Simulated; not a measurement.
**Run report: GdAlCu, single-point calculation (part 2 of 3)**

Continued. System: GdAlCu (P-62m, 9 atoms in the cell). Method: DFT, PBEsol, plane waves, PAW, spin-polarised; cutoff 420 eV, 8×6×6 k-mesh, Gaussian smearing of 0.05 eV, collinear spins. The structure derives from a Materials Project entry. Some settings of this run were made unusual or wrong on purpose.

Geometry of the input (Å; fractional positions):
```
4.0282  0.0000  0.0000
0.0000  6.0235  3.4777
0.0000  -6.0235  3.4777
Gd 0.0000  1.0000  0.4171
Gd 0.0000  0.5829  0.5829
Gd 0.0000  0.4171  1.0000
Al 0.5000  0.0000  0.7648
Al 0.5000  0.2352  0.2352
Al 0.5000  0.7648  0.0000
Cu 0.5000  0.3333  0.6667
Cu 0.5000  0.6667  0.3333
Cu 0.0000  1.0000  1.0000
```

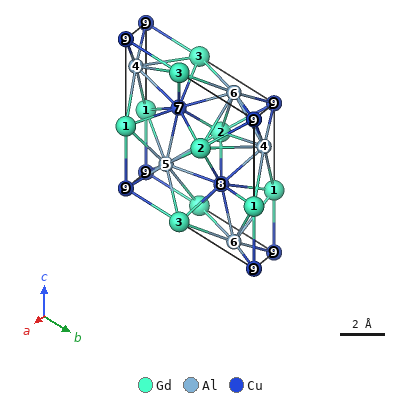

Figure 1. The structure as given in the input (ball-and-stick view of the cell of the calculation, seen slightly off an axis; atoms are numbered from 1 in the order of the input). An atom can appear more than once, as a periodic image.

## The program's output, continued
```
SCF iter   1: F=—  HF=-49029.506848 eV  |F-HF|=—  |Δ(HF+E_count)|=         —  Δρ=2.45e-1 (↑2.26e-1 ↓2.45e-1)  dr2=1.15e2  dr2_m=5.00e1  M=22.610 μB ∫|m|=23.445 μB  β_m=1.00  ethr=3.10e-3  ⟨swp⟩=6.2  Hψ=21772  notcnv=0  defer=14
preconditioner: auto → Kerker (q_TF=auto, 2.578 Å⁻¹)  [metal: Δε(μ)=0.012 eV  Ē_g=8.376 eV  σ=0.050 eV  W_gap=0.14  n_scr=44 (ndim 1)  ℏωp=27.1 eV  f_vac=0.000  D(μ)=6.93/eV (n_scr^D=56)]
spin=Collinear: Kerker preconditioning applied to the charge; magnetization (m = ρ↑ − ρ↓) channel mixes plain (no charge-response kernel on spin).
SCF iter   2: F=—  HF=-48996.680482 eV  |F-HF|=—  |Δ(HF+E_count)|=    3.28e1  Δρ=1.58e-1 (↑1.40e-1 ↓1.58e-1)  dr2=1.09e2  dr2_m=4.21e-1  M=21.979 μB ∫|m|=22.372 μB  β_m=0.01  ethr=3.10e-3  ⟨swp⟩=2.5  Hψ=13127  notcnv=0  defer=664
SCF iter   3: F=—  HF=-48997.167755 eV  |F-HF|=—  |Δ(HF+E_count)|=   4.87e-1  Δρ=1.52e-1 (↑1.34e-1 ↓1.52e-1)  dr2=9.96e1  dr2_m=4.27e-1  M=22.013 μB ∫|m|=22.398 μB  β_m=0.01  ethr=3.10e-3  ⟨swp⟩=1.0  Hψ=5356  notcnv=0  defer=664
SCF iter   4: F=—  HF=-48996.966181 eV  |F-HF|=—  |Δ(HF+E_count)|=   2.02e-1  Δρ=1.47e-1 (↑1.28e-1 ↓1.47e-1)  dr2=9.21e1  dr2_m=4.45e-1  M=22.040 μB ∫|m|=22.403 μB  β_m=0.01  ethr=3.10e-3  ⟨swp⟩=1.0  Hψ=5356  notcnv=0  defer=664
SCF iter   5: F=—  HF=-48996.757074 eV  |F-HF|=—  |Δ(HF+E_count)|=   2.09e-1  Δρ=1.42e-1 (↑1.23e-1 ↓1.42e-1)  dr2=8.52e1  dr2_m=4.57e-1  M=22.059 μB ∫|m|=22.410 μB  β_m=0.01  ethr=3.10e-3  ⟨swp⟩=1.0  Hψ=5356  notcnv=0  defer=664
SCF iter   6: F=—  HF=-48996.560823 eV  |F-HF|=—  |Δ(HF+E_count)|=   1.96e-1  Δρ=1.37e-1 (↑1.18e-1 ↓1.37e-1)  dr2=7.91e1  dr2_m=4.68e-1  M=22.072 μB ∫|m|=22.412 μB  β_m=0.01  ethr=3.10e-3  ⟨swp⟩=1.0  Hψ=5356  notcnv=0  defer=664
SCF iter   7: F=—  HF=-48996.383309 eV  |F-HF|=—  |Δ(HF+E_count)|=   1.78e-1  Δρ=1.33e-1 (↑1.13e-1 ↓1.33e-1)  dr2=7.36e1  dr2_m=4.79e-1  M=22.081 μB ∫|m|=22.409 μB  β_m=0.01  ethr=3.10e-3  ⟨swp⟩=1.0  Hψ=6334  notcnv=0  defer=659
SCF iter   8: F=—  HF=-48996.226348 eV  |F-HF|=—  |Δ(HF+E_count)|=   1.57e-1  Δρ=1.29e-1 (↑1.09e-1 ↓1.29e-1)  dr2=6.85e1  dr2_m=4.84e-1  M=22.086 μB ∫|m|=22.412 μB  β_m=0.01  ethr=3.10e-3  ⟨swp⟩=1.0  Hψ=5945  notcnv=0  defer=653
SCF iter   9: F=—  HF=-48996.090013 eV  |F-HF|=—  |Δ(HF+E_count)|=   1.36e-1  Δρ=1.25e-1 (↑1.05e-1 ↓1.25e-1)  dr2=6.39e1  dr2_m=4.90e-1  M=22.090 μB ∫|m|=22.410 μB  β_m=0.01  ethr=3.10e-3  ⟨swp⟩=1.0  Hψ=5380  notcnv=0  defer=653
SCF iter  10: F=—  HF=-48995.973431 eV  |F-HF|=—  |Δ(HF+E_count)|=   1.17e-1  Δρ=1.21e-1 (↑1.01e-1 ↓1.21e-1)  dr2=5.97e1  dr2_m=4.95e-1  M=22.092 μB ∫|m|=22.407 μB  β_m=0.01  ethr=3.10e-3  ⟨swp⟩=1.0  Hψ=5360  notcnv=0  defer=653
SCF iter  11: F=—  HF=-48995.875365 eV  |F-HF|=—  |Δ(HF+E_count)|=   9.81e-2  Δρ=1.18e-1 (↑9.74e-2 ↓1.18e-1)  dr2=5.59e1  dr2_m=4.99e-1  M=22.094 μB ∫|m|=22.405 μB  β_m=0.01  ethr=3.10e-3  ⟨swp⟩=1.0  Hψ=5360  notcnv=0  defer=653
SCF iter  12: F=—  HF=-48995.794499 eV  |F-HF|=—  |Δ(HF+E_count)|=   8.09e-2  Δρ=1.14e-1 (↑9.40e-2 ↓1.14e-1)  dr2=5.25e1  dr2_m=5.02e-1  M=22.096 μB ∫|m|=22.403 μB  β_m=0.01  ethr=3.10e-3  ⟨swp⟩=1.0  Hψ=5360  notcnv=0  defer=653
SCF iter  13: F=—  HF=-48995.729484 eV  |F-HF|=—  |Δ(HF+E_count)|=   6.50e-2  Δρ=1.11e-1 (↑9.08e-2 ↓1.11e-1)  dr2=4.94e1  dr2_m=5.07e-1  M=22.098 μB ∫|m|=22.398 μB  β_m=0.01  ethr=3.10e-3  ⟨swp⟩=1.0  Hψ=6104  notcnv=0  defer=655
SCF iter  14: F=—  HF=-48995.679117 eV  |F-HF|=—  |Δ(HF+E_count)|=   5.04e-2  Δρ=1.08e-1 (↑8.77e-2 ↓1.08e-1)  dr2=4.64e1  dr2_m=5.08e-1  M=22.100 μB ∫|m|=22.399 μB  β_m=0.01  ethr=3.10e-3  ⟨swp⟩=1.0  Hψ=5614  notcnv=0  defer=656
SCF iter  15: F=—  HF=-48995.642467 eV  |F-HF|=—  |Δ(HF+E_count)|=   3.67e-2  Δρ=1.06e-1 (↑8.48e-2 ↓1.06e-1)  dr2=4.38e1  dr2_m=5.11e-1  M=22.102 μB ∫|m|=22.395 μB  β_m=0.01  ethr=3.10e-3  ⟨swp⟩=1.0  Hψ=5669  notcnv=0  defer=656
SCF iter  16: F=—  HF=-48995.618686 eV  |F-HF|=—  |Δ(HF+E_count)|=   2.38e-2  Δρ=1.03e-1 (↑8.20e-2 ↓1.03e-1)  dr2=4.13e1  dr2_m=5.12e-1  M=22.104 μB ∫|m|=22.394 μB  β_m=0.01  ethr=3.10e-3  ⟨swp⟩=1.0  Hψ=5609  notcnv=0  defer=659
SCF iter  17: F=—  HF=-48995.606916 eV  |F-HF|=—  |Δ(HF+E_count)|=   1.18e-2  Δρ=1.01e-1 (↑7.93e-2 ↓1.01e-1)  dr2=3.90e1  dr2_m=5.14e-1  M=22.106 μB ∫|m|=22.391 μB  β_m=0.01  ethr=3.10e-3  ⟨swp⟩=1.0  Hψ=5386  notcnv=0  defer=659
SCF iter  18: F=—  HF=-48995.606705 eV  |F-HF|=—  |Δ(HF+E_count)|=   2.11e-4  Δρ=9.82e-2 (↑7.68e-2 ↓9.82e-2)  dr2=3.69e1  dr2_m=5.15e-1  M=22.108 μB ∫|m|=22.389 μB  β_m=0.01  ethr=3.10e-3  ⟨swp⟩=1.0  Hψ=5362  notcnv=0  defer=659
SCF iter  19: F=—  HF=-48995.617544 eV  |F-HF|=—  |Δ(HF+E_count)|=   1.08e-2  Δρ=9.59e-2 (↑7.45e-2 ↓9.59e-2)  dr2=3.50e1  dr2_m=5.15e-1  M=22.109 μB ∫|m|=22.387 μB  β_m=0.01  ethr=3.10e-3  ⟨swp⟩=1.0  Hψ=5372  notcnv=0  defer=659
SCF iter  20: F=—  HF=-48995.639060 eV  |F-HF|=—  |Δ(HF+E_count)|=   2.15e-2  Δρ=9.38e-2 (↑7.22e-2 ↓9.38e-2)  dr2=3.32e1  dr2_m=5.16e-1  M=22.110 μB ∫|m|=22.384 μB  β_m=0.01  ethr=3.10e-3  ⟨swp⟩=1.0  Hψ=5701  notcnv=0  defer=660
SCF iter  21: F=—  HF=-48996.444834 eV  |F-HF|=—  |Δ(HF+E_count)|=   8.06e-1  Δρ=9.16e-2 (↑7.00e-2 ↓9.16e-2)  dr2=3.15e1  dr2_m=5.06e-1  M=22.112 μB ∫|m|=22.380 μB  β_m=0.01  ethr=3.10e-3  ⟨swp⟩=1.1  Hψ=5775  notcnv=0  defer=660
SCF iter  22: F=—  HF=-48998.282805 eV  |F-HF|=—  |Δ(HF+E_count)|=    1.84e0  Δρ=8.93e-2 (↑6.79e-2 ↓8.93e-2)  dr2=2.99e1  dr2_m=4.85e-1  M=22.112 μB ∫|m|=22.374 μB  β_m=0.01  ethr=3.10e-3  ⟨swp⟩=1.1  Hψ=5426  notcnv=0  defer=660
SCF iter  23: F=—  HF=-49000.980708 eV  |F-HF|=—  |Δ(HF+E_count)|=    2.70e0  Δρ=8.70e-2 (↑6.59e-2 ↓8.70e-2)  dr2=2.84e1  dr2_m=4.60e-1  M=22.111 μB ∫|m|=22.366 μB  β_m=0.01  ethr=3.10e-3  ⟨swp⟩=1.5  Hψ=5938  notcnv=0  defer=656
SCF iter  24: F=—  HF=-49001.618232 eV  |F-HF|=—  |Δ(HF+E_count)|=   6.38e-1  Δρ=8.50e-2 (↑6.40e-2 ↓8.50e-2)  dr2=2.70e1  dr2_m=4.54e-1  M=22.112 μB ∫|m|=22.365 μB  β_m=0.01  ethr=3.10e-3  ⟨swp⟩=1.1  Hψ=5416  notcnv=0  defer=656
SCF iter  25: F=—  HF=-49002.067381 eV  |F-HF|=—  |Δ(HF+E_count)|=   4.49e-1  Δρ=8.33e-2 (↑6.22e-2 ↓8.33e-2)  dr2=2.58e1  dr2_m=4.50e-1  M=22.113 μB ∫|m|=22.361 μB  β_m=0.01  ethr=3.10e-3  ⟨swp⟩=1.1  Hψ=5608  notcnv=0  defer=656
SCF iter  26: F=—  HF=-49002.435231 eV  |F-HF|=—  |Δ(HF+E_count)|=   3.68e-1  Δρ=8.15e-2 (↑6.05e-2 ↓8.15e-2)  dr2=2.46e1  dr2_m=4.46e-1  M=22.114 μB ∫|m|=22.359 μB  β_m=0.01  ethr=3.10e-3  ⟨swp⟩=1.1  Hψ=5411  notcnv=0  defer=656
SCF iter  27: F=—  HF=-49002.751343 eV  |F-HF|=—  |Δ(HF+E_count)|=   3.16e-1  Δρ=7.99e-2 (↑5.88e-2 ↓7.99e-2)  dr2=2.35e1  dr2_m=4.43e-1  M=22.115 μB ∫|m|=22.357 μB  β_m=0.01  ethr=3.10e-3  ⟨swp⟩=1.0  Hψ=5367  notcnv=0  defer=656
SCF iter  28: F=—  HF=-49003.028580 eV  |F-HF|=—  |Δ(HF+E_count)|=   2.77e-1  Δρ=7.83e-2 (↑5.72e-2 ↓7.83e-2)  dr2=2.24e1  dr2_m=4.40e-1  M=22.116 μB ∫|m|=22.355 μB  β_m=0.01  ethr=3.10e-3  ⟨swp⟩=1.1  Hψ=5376  notcnv=0  defer=656
SCF iter  29: F=—  HF=-49003.273597 eV  |F-HF|=—  |Δ(HF+E_count)|=   2.45e-1  Δρ=7.68e-2 (↑5.56e-2 ↓7.68e-2)  dr2=2.15e1  dr2_m=4.38e-1  M=22.118 μB ∫|m|=22.352 μB  β_m=0.01  ethr=3.10e-3  ⟨swp⟩=1.1  Hψ=5640  notcnv=0  defer=656
SCF iter  30: F=—  HF=-49003.490277 eV  |F-HF|=—  |Δ(HF+E_count)|=   2.17e-1  Δρ=7.53e-2 (↑5.41e-2 ↓7.53e-2)  dr2=2.05e1  dr2_m=4.35e-1  M=22.119 μB ∫|m|=22.351 μB  β_m=0.02  ethr=3.10e-3  ⟨swp⟩=1.0  Hψ=5504  notcnv=0  defer=656
Mixer restart at iter 30: flushing history
spin-set hold was let go at iteration 30 (at or past its limit, not by a criterion on the site moments or on the charge that they waited for): the magnetisation degrees of freedom join the quasi-Newton model from the next iteration; the mixer history was flushed
SCF iter  31: F=—  HF=-49003.629981 eV  |F-HF|=—  |Δ(HF+E_count)|=   1.40e-1  Δρ=7.38e-2 (↑5.28e-2 ↓7.38e-2)  dr2=1.97e1  dr2_m=4.22e-1  M=22.120 μB ∫|m|=22.348 μB  β_m=0.02  ethr=3.10e-3  ⟨swp⟩=1.0  Hψ=5711  notcnv=0  defer=656
SCF iter  32: F=—  HF=-49003.755963 eV  |F-HF|=—  |Δ(HF+E_count)|=   1.26e-1  Δρ=7.23e-2 (↑5.15e-2 ↓7.23e-2)  dr2=1.89e1  dr2_m=4.08e-1  M=22.122 μB ∫|m|=22.345 μB  β_m=0.02  ethr=3.10e-3  ⟨swp⟩=1.0  Hψ=5417  notcnv=0  defer=656
SCF iter  33: F=—  HF=-49003.868943 eV  |F-HF|=—  |Δ(HF+E_count)|=   1.13e-1  Δρ=7.08e-2 (↑5.03e-2 ↓7.08e-2)  dr2=1.81e1  dr2_m=3.96e-1  M=22.123 μB ∫|m|=22.342 μB  β_m=0.02  ethr=3.10e-3  ⟨swp⟩=1.1  Hψ=5774  notcnv=0  defer=656
SCF iter  34: F=—  HF=-49003.969862 eV  |F-HF|=—  |Δ(HF+E_count)|=   1.01e-1  Δρ=6.94e-2 (↑4.91e-2 ↓6.94e-2)  dr2=1.74e1  dr2_m=3.83e-1  M=22.124 μB ∫|m|=22.339 μB  β_m=0.02  ethr=3.10e-3  ⟨swp⟩=1.0  Hψ=5454  notcnv=0  defer=655
SCF iter  35: F=—  HF=-49004.059030 eV  |F-HF|=—  |Δ(HF+E_count)|=   8.92e-2  Δρ=6.80e-2 (↑4.80e-2 ↓6.80e-2)  dr2=1.67e1  dr2_m=3.71e-1  M=22.125 μB ∫|m|=22.336 μB  β_m=0.02  ethr=3.10e-3  ⟨swp⟩=1.1  Hψ=5425  notcnv=0  defer=655
SCF iter  36: F=—  HF=-49004.137826 eV  |F-HF|=—  |Δ(HF+E_count)|=   7.88e-2  Δρ=6.67e-2 (↑4.69e-2 ↓6.67e-2)  dr2=1.60e1  dr2_m=3.60e-1  M=22.126 μB ∫|m|=22.333 μB  β_m=0.02  ethr=3.10e-3  ⟨swp⟩=1.1  Hψ=5582  notcnv=0  defer=655
SCF iter  37: F=—  HF=-49004.207251 eV  |F-HF|=—  |Δ(HF+E_count)|=   6.94e-2  Δρ=6.55e-2 (↑4.58e-2 ↓6.55e-2)  dr2=1.54e1  dr2_m=3.49e-1  M=22.127 μB ∫|m|=22.331 μB  β_m=0.02  ethr=3.10e-3  ⟨swp⟩=1.1  Hψ=5392  notcnv=0  defer=655
SCF iter  38: F=—  HF=-49004.268622 eV  |F-HF|=—  |Δ(HF+E_count)|=   6.14e-2  Δρ=6.42e-2 (↑4.48e-2 ↓6.42e-2)  dr2=1.49e1  dr2_m=3.38e-1  M=22.129 μB ∫|m|=22.328 μB  β_m=0.02  ethr=3.10e-3  ⟨swp⟩=1.1  Hψ=5395  notcnv=0  defer=655
SCF iter  39: F=—  HF=-49004.323209 eV  |F-HF|=—  |Δ(HF+E_count)|=   5.46e-2  Δρ=6.30e-2 (↑4.39e-2 ↓6.30e-2)  dr2=1.43e1  dr2_m=3.28e-1  M=22.130 μB ∫|m|=22.325 μB  β_m=0.02  ethr=3.10e-3  ⟨swp⟩=1.1  Hψ=5380  notcnv=0  defer=655
SCF iter  40: F=—  HF=-49004.372822 eV  |F-HF|=—  |Δ(HF+E_count)|=   4.96e-2  Δρ=6.19e-2 (↑4.29e-2 ↓6.19e-2)  dr2=1.38e1  dr2_m=3.18e-1  M=22.131 μB ∫|m|=22.323 μB  β_m=0.02  ethr=3.10e-3  ⟨swp⟩=1.0  Hψ=5489  notcnv=0  defer=655
SCF iter  41: F=—  HF=-49004.418573 eV  |F-HF|=—  |Δ(HF+E_count)|=   4.58e-2  Δρ=6.08e-2 (↑4.20e-2 ↓6.08e-2)  dr2=1.33e1  dr2_m=3.09e-1  M=22.132 μB ∫|m|=22.320 μB  β_m=0.02  ethr=3.10e-3  ⟨swp⟩=1.0  Hψ=5516  notcnv=0  defer=655
SCF iter  42: F=—  HF=-49004.462104 eV  |F-HF|=—  |Δ(HF+E_count)|=   4.35e-2  Δρ=5.97e-2 (↑4.11e-2 ↓5.97e-2)  dr2=1.28e1  dr2_m=2.99e-1  M=22.132 μB ∫|m|=22.318 μB  β_m=0.02  ethr=3.10e-3  ⟨swp⟩=1.0  Hψ=5515  notcnv=0  defer=655
SCF iter  43: F=—  HF=-49004.504551 eV  |F-HF|=—  |Δ(HF+E_count)|=   4.24e-2  Δρ=5.86e-2 (↑4.03e-2 ↓5.86e-2)  dr2=1.24e1  dr2_m=2.90e-1  M=22.133 μB ∫|m|=22.315 μB  β_m=0.02  ethr=3.10e-3  ⟨swp⟩=1.0  Hψ=5558  notcnv=0  defer=655
SCF iter  44: F=—  HF=-49004.547389 eV  |F-HF|=—  |Δ(HF+E_count)|=   4.28e-2  Δρ=5.76e-2 (↑3.95e-2 ↓5.76e-2)  dr2=1.20e1  dr2_m=2.81e-1  M=22.134 μB ∫|m|=22.312 μB  β_m=0.02  ethr=3.10e-3  ⟨swp⟩=1.1  Hψ=5556  notcnv=0  defer=654
SCF iter  45: F=—  HF=-49004.591959 eV  |F-HF|=—  |Δ(HF+E_count)|=   4.46e-2  Δρ=5.66e-2 (↑3.87e-2 ↓5.66e-2)  dr2=1.16e1  dr2_m=2.73e-1  M=22.135 μB ∫|m|=22.310 μB  β_m=0.02  ethr=3.10e-3  ⟨swp⟩=1.1  Hψ=5516  notcnv=0  defer=654
SCF iter  46: F=—  HF=-49004.639287 eV  |F-HF|=—  |Δ(HF+E_count)|=   4.73e-2  Δρ=5.57e-2 (↑3.80e-2 ↓5.57e-2)  dr2=1.12e1  dr2_m=2.64e-1  M=22.135 μB ∫|m|=22.308 μB  β_m=0.02  ethr=3.10e-3  ⟨swp⟩=1.0  Hψ=5627  notcnv=0  defer=654
SCF iter  47: F=—  HF=-49004.690303 eV  |F-HF|=—  |Δ(HF+E_count)|=   5.10e-2  Δρ=5.47e-2 (↑3.72e-2 ↓5.47e-2)  dr2=1.08e1  dr2_m=2.56e-1  M=22.136 μB ∫|m|=22.305 μB  β_m=0.02  ethr=3.10e-3  ⟨swp⟩=1.0  Hψ=5483  notcnv=0  defer=654
SCF iter  48: F=—  HF=-49004.745504 eV  |F-HF|=—  |Δ(HF+E_count)|=   5.52e-2  Δρ=5.38e-2 (↑3.65e-2 ↓5.38e-2)  dr2=1.05e1  dr2_m=2.48e-1  M=22.136 μB ∫|m|=22.303 μB  β_m=0.02  ethr=3.10e-3  ⟨swp⟩=1.1  Hψ=5419  notcnv=0  defer=654
SCF iter  49: F=—  HF=-49004.805845 eV  |F-HF|=—  |Δ(HF+E_count)|=   6.03e-2  Δρ=5.29e-2 (↑3.59e-2 ↓5.29e-2)  dr2=1.02e1  dr2_m=2.40e-1  M=22.137 μB ∫|m|=22.300 μB  β_m=0.02  ethr=3.10e-3  ⟨swp⟩=1.0  Hψ=5574  notcnv=0  defer=654
SCF iter  50: F=—  HF=-49006.018760 eV  |F-HF|=—  |Δ(HF+E_count)|=    1.21e0  Δρ=5.17e-2 (↑3.52e-2 ↓5.17e-2)  dr2=9.81e0  dr2_m=2.22e-1  M=22.137 μB ∫|m|=22.296 μB  β_m=0.02  ethr=3.10e-3  ⟨swp⟩=1.1  Hψ=5408  notcnv=0  defer=654
SCF iter  51: F=—  HF=-49007.040928 eV  |F-HF|=—  |Δ(HF+E_count)|=    1.02e0  Δρ=5.07e-2 (↑3.46e-2 ↓5.07e-2)  dr2=9.49e0  dr2_m=2.10e-1  M=22.136 μB ∫|m|=22.293 μB  β_m=0.02  ethr=3.10e-3  ⟨swp⟩=1.1  Hψ=5376  notcnv=0  defer=654
SCF iter  52: F=—  HF=-49008.004904 eV  |F-HF|=—  |Δ(HF+E_count)|=   9.64e-1  Δρ=4.97e-2 (↑3.40e-2 ↓4.97e-2)  dr2=9.18e0  dr2_m=1.97e-1  M=22.135 μB ∫|m|=22.289 μB  β_m=0.02  ethr=3.10e-3  ⟨swp⟩=1.0  Hψ=5373  notcnv=0  defer=654
SCF iter  53: F=—  HF=-49008.803361 eV  |F-HF|=—  |Δ(HF+E_count)|=   7.98e-1  Δρ=4.87e-2 (↑3.34e-2 ↓4.87e-2)  dr2=8.89e0  dr2_m=1.86e-1  M=22.135 μB ∫|m|=22.285 μB  β_m=0.02  ethr=3.10e-3  ⟨swp⟩=1.0  Hψ=5389  notcnv=0  defer=654
SCF iter  54: F=—  HF=-49009.177545 eV  |F-HF|=—  |Δ(HF+E_count)|=   3.74e-1  Δρ=4.79e-2 (↑3.28e-2 ↓4.79e-2)  dr2=8.62e0  dr2_m=1.79e-1  M=22.135 μB ∫|m|=22.283 μB  β_m=0.02  ethr=3.10e-3  ⟨swp⟩=1.0  Hψ=5369  notcnv=0  defer=654
SCF iter  55: F=—  HF=-49009.472172 eV  |F-HF|=—  |Δ(HF+E_count)|=   2.95e-1  Δρ=4.71e-2 (↑3.23e-2 ↓4.71e-2)  dr2=8.37e0  dr2_m=1.72e-1  M=22.134 μB ∫|m|=22.280 μB  β_m=0.02  ethr=3.10e-3  ⟨swp⟩=1.0  Hψ=5471  notcnv=0  defer=654
SCF iter  56: F=—  HF=-49009.726751 eV  |F-HF|=—  |Δ(HF+E_count)|=   2.55e-1  Δρ=4.63e-2 (↑3.18e-2 ↓4.63e-2)  dr2=8.12e0  dr2_m=1.65e-1  M=22.134 μB ∫|m|=22.278 μB  β_m=0.02  ethr=3.10e-3  ⟨swp⟩=1.0  Hψ=5391  notcnv=0  defer=654
SCF iter  57: F=—  HF=-49009.953105 eV  |F-HF|=—  |Δ(HF+E_count)|=   2.26e-1  Δρ=4.56e-2 (↑3.12e-2 ↓4.56e-2)  dr2=7.89e0  dr2_m=1.59e-1  M=22.134 μB ∫|m|=22.275 μB  β_m=0.02  ethr=3.10e-3  ⟨swp⟩=1.1  Hψ=5617  notcnv=0  defer=653
SCF iter  58: F=—  HF=-49010.156634 eV  |F-HF|=—  |Δ(HF+E_count)|=   2.04e-1  Δρ=4.48e-2 (↑3.07e-2 ↓4.48e-2)  dr2=7.66e0  dr2_m=1.53e-1  M=22.134 μB ∫|m|=22.273 μB  β_m=0.02  ethr=3.10e-3  ⟨swp⟩=1.0  Hψ=5479  notcnv=0  defer=653
SCF iter  59: F=—  HF=-49010.339955 eV  |F-HF|=—  |Δ(HF+E_count)|=   1.83e-1  Δρ=4.41e-2 (↑3.03e-2 ↓4.41e-2)  dr2=7.45e0  dr2_m=1.48e-1  M=22.134 μB ∫|m|=22.270 μB  β_m=0.02  ethr=3.10e-3  ⟨swp⟩=1.1  Hψ=5514  notcnv=0  defer=653
SCF iter  60: F=—  HF=-49010.505422 eV  |F-HF|=—  |Δ(HF+E_count)|=   1.65e-1  Δρ=4.34e-2 (↑2.98e-2 ↓4.34e-2)  dr2=7.24e0  dr2_m=1.42e-1  M=22.133 μB ∫|m|=22.268 μB  β_m=0.02  ethr=3.10e-3  ⟨swp⟩=1.0  Hψ=5483  notcnv=0  defer=653
SCF iter  61: F=—  HF=-49009.554236 eV  |F-HF|=—  |Δ(HF+E_count)|=   9.51e-1  Δρ=4.30e-2 (↑2.93e-2 ↓4.30e-2)  dr2=7.08e0  dr2_m=1.44e-1  M=22.134 μB ∫|m|=22.267 μB  ethr=8.33e-7  ⟨swp⟩=9.1  Hψ=35493  notcnv=0
Mixer restart at iter 61: flushing history
iteration 61: the SCF's residuals had fallen too slowly under its mixing. It goes on by minimising its free energy, and can end on another state than longer mixing would; under `scf.algorithm: density_mixing` no SCF does so, but by `scf.convergence.dm_fallback`
SCF iter  62: F=—  HF=-49027.871051 eV  |F-HF|=—  |Δ(HF+E_count)|=    1.83e1  Δρ=1.08e-2 (↑1.08e-2 ↓1.07e-2)  dr2=4.94e-1  dr2_m=4.94e-2  M=22.092 μB ∫|m|=22.130 μB  ethr=8.33e-7  ⟨swp⟩=9.1  Hψ=56532  notcnv=0
SCF iter  63: F=—  HF=-49027.830604 eV  |F-HF|=—  |Δ(HF+E_count)|=   4.04e-2  Δρ=2.11e-3 (↑1.59e-3 ↓2.11e-3)  dr2=2.11e-2  dr2_m=3.26e-4  M=22.145 μB ∫|m|=22.197 μB  ethr=8.33e-7  ⟨swp⟩=8.5  Hψ=43215  notcnv=0
```

The run behind this (9 atoms in its input) needed 2.9 min of wall time on 8 threads of Arm Neoverse V2, with a peak memory of 2.9 GiB. Launch command: `dft run input.yaml --threads 8 --pin off --max-ram 14336MiB --backend cpu --events-out ev --progress --plain --runs-dir out`. The host was shared, so the time is rough. The program was a development build.
